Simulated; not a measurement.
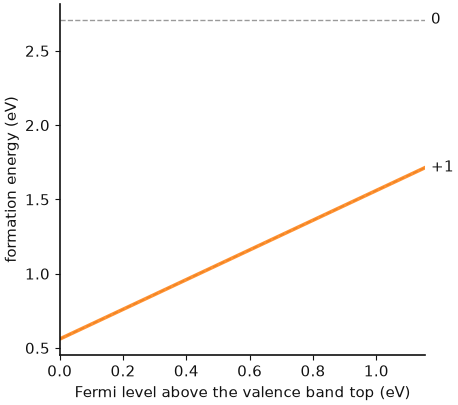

The picture above shows the formation energy of each charge state against the Fermi level for interstitial (added Cu) in ZnSe. The thick line follows the lowest charge state; the axis spans the host's computed gap.

Structure:
```yaml
crystal:
  lattice:
    - [0.00000, 2.86590, 2.86590]
    - [2.86590, 0.00000, 2.86590]
    - [2.86590, 2.86590, 0.00000]
  atoms:
    - { symbol: Zn, position: [0.00000, 0.00000, 0.00000] }
    - { symbol: Se, position: [0.75000, 0.75000, 0.75000] }
```

Method: charge states of a point defect in a periodic supercell, each relaxed, energies over the elements' standard states with the Fermi level at the host's valence band top, point-charge and potential alignment terms added, no band filling term, levels over that top; plane waves with PAW datasets; energies extrapolated to zero smearing. Level: PBE, allowed.

- host atoms in supercell: 32
- wave cutoff: 420 eV
- k mesh: 2×2×2
- occupations: Gaussian
- smearing width: 0.01 eV
- k shift: (0.5, 0.5, 0.5) (mesh steps)
- start displacement: 0.06 Å
- defect kind: interstitial
- removed element: none
- added element: Cu
- defect place: (0.25, 0.25, 0.25) (fraction of the host cell vector)
- host gap: 1.155 eV
- static dielectric xx yy zz: (10.79, 10.79, 10.79)

### Where do the charge transition levels lie?

Of the charges run, +1 is the lowest at every Fermi level in the gap, so no transition level between them lies inside it.

### Which charge is stable in p-type, intrinsic and n-type conditions?

Of the charges run, the lowest is +1 at the valence band top, +1 at mid-gap and +1 at the conduction band bottom, 1.16 eV higher.

### What is the formation energy at mid-gap?

With the Fermi level at mid-gap the formation energy is 1.1 eV against the elements' standard states.

Caveats: a crossing between the sampled k points may be missed; charged cell in a neutralising background; coarse k mesh; potential alignment in doubt; random start near the defect, other minima possible; small supercell; starting moments lost.

Wall time of the runs: PBE single point (32 atoms), 12 s on 4 threads of Intel Xeon Platinum 8488C (Sapphire Rapids); PBE relaxation (2 runs, 33 atoms), 3.8 to 20 min each on 4 threads of Arm Neoverse V2. Launch command: `dft run input.yaml --threads 4 --pin off --max-ram 10240MiB --backend cpu --events-out ev --progress --plain --runs-dir out`. The times give a sense of scale, and aren't a controlled comparison. The machines were shared, and the program was a development build.
